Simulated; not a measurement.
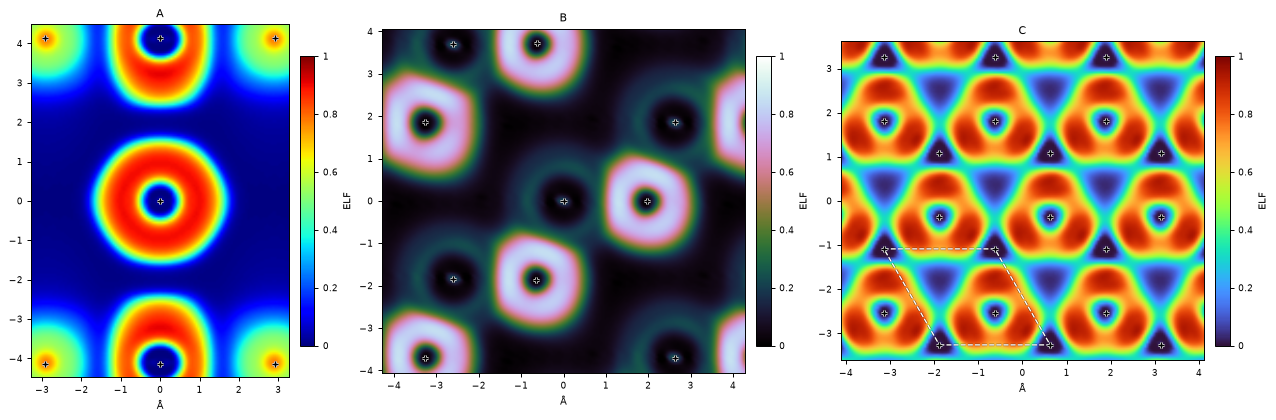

The electron localisation function of 3 systems, each on a plane through atoms (crosses mark nuclei in the plane).

Level of theory: DFT PBE, scalar-relativistic, plane waves, PAW.

System 1: Ga$_{16}$CN$_{15}$ (cell with a defect), the (11̄0) plane of the calculation cell. Spin-polarised.

```cif
data_structure
_symmetry_space_group_name_H-M 'P 1'
_symmetry_Int_Tables_number 1
_cell_length_a 7.8782
_cell_length_b 7.8782
_cell_length_c 7.8782
_cell_angle_alpha 109.471
_cell_angle_beta 109.471
_cell_angle_gamma 109.471
_cell_volume 376.41
loop_
_atom_site_label
_atom_site_type_symbol
_atom_site_fract_x
_atom_site_fract_y
_atom_site_fract_z
_atom_site_occupancy
Ga1 Ga 0.50027 0.00000 0.50000 1
Ga2 Ga 0.50007 0.24885 0.25007 1
Ga3 Ga 0.50115 0.50122 0.00122 1
Ga4 Ga 0.75000 0.75027 0.50000 1
Ga5 Ga 0.50007 0.75007 0.74885 1
Ga6 Ga 0.75000 0.00000 0.25027 1
Ga7 Ga 0.75000 0.24993 0.99878 1
Ga8 Ga 0.99993 0.49878 0.50000 1
Ga9 Ga 0.75000 0.49878 0.74993 1
Ga10 Ga 0.99885 0.75007 0.25007 1
Ga11 Ga 0.99993 0.00000 0.99878 1
Ga12 Ga 0.24878 0.24993 0.50000 1
Ga13 Ga 0.99973 0.24973 0.74973 1
Ga14 Ga 0.25122 0.50122 0.25115 1
Ga15 Ga 0.25122 0.75115 0.00122 1
Ga16 Ga 0.24878 0.00000 0.74993 1
C1 C 0.75000 0.00000 0.50000 1
N1 N 0.75000 0.25107 0.24839 1
N2 N 0.75000 0.50000 0.00000 1
N3 N 0.00107 0.74839 0.50000 1
N4 N 0.75000 0.74839 0.75107 1
N5 N 0.00107 0.00000 0.24839 1
N6 N 0.00161 0.25161 0.00268 1
N7 N 0.25000 0.50000 0.50000 1
N8 N 0.00161 0.50268 0.75161 1
N9 N 0.24732 0.74893 0.24893 1
N10 N 0.25000 0.00000 0.00000 1
N11 N 0.49839 0.25107 0.50000 1
N12 N 0.25268 0.25161 0.75161 1
N13 N 0.49893 0.49732 0.24893 1
N14 N 0.49893 0.74893 0.99732 1
N15 N 0.49839 0.00000 0.75107 1
```

System 2: CsHgBr$_{3}$, the (101) plane of the conventional cell. Space group Pm-3m; changed on purpose from its base cell (equal strain along all axes, cell held, atoms relaxed: +3.0 %).

System 3: BN, the (001) plane of the conventional cell. Space group P6₃/mmc; a cell that goes back to a database of computed crystals (as listed there, or changed since), not necessarily the ambient phase.

```yaml
crystal:
  lattice:
    - [2.51218, 0.00000, 0.00000]
    - [-1.25609, 2.17561, 0.00000]
    - [0.00000, 0.00000, 8.34316]
  atoms:
    - { symbol: B, position: [0.33333, 0.66667, 0.25000] }
    - { symbol: B, position: [0.66667, 0.33333, 0.75000] }
    - { symbol: N, position: [0.33333, 0.66667, 0.75000] }
    - { symbol: N, position: [0.66667, 0.33333, 0.25000] }
```

Question: Match each panel to its system.

Answer: Panel A is system 2, CsHgBr$_{3}$: the plane holds Cs, Hg and Br. Hg–Br (2.92 Å): the ELF is about 0.20 at the midpoint. Panel B is system 1, Ga$_{16}$CN$_{15}$: the plane holds Ga, C and N. Ga–N (1.97 Å): the ELF peaks at about 0.85 in the valence shell of N, 0.7 Å from its nucleus, and is about 0.45 at the midpoint. Panel C is system 3, BN: the plane holds B and N. B–N (1.45 Å): the ELF peaks at about 0.95 between the atoms (a shared but strongly polarised pair).

Wall time of the runs: PBE cell relaxation (4 atoms), 1.4 s on 4 threads of Arm Neoverse V1; PBE single point (5 atoms), 4.9 s on one thread of Intel Xeon Platinum 8581C (Emerald Rapids); PBE relaxation (32 atoms), 35 s on 4 threads of Intel Xeon Platinum 8581C (Emerald Rapids). Launch command of the longest: `dft run input.yaml --threads 4 --pin off --max-ram 8192MiB --backend cpu --events-out ev --progress --plain --runs-dir out`. Each time covers all that its run computed. The hosts were shared with other jobs. The program was a development build.
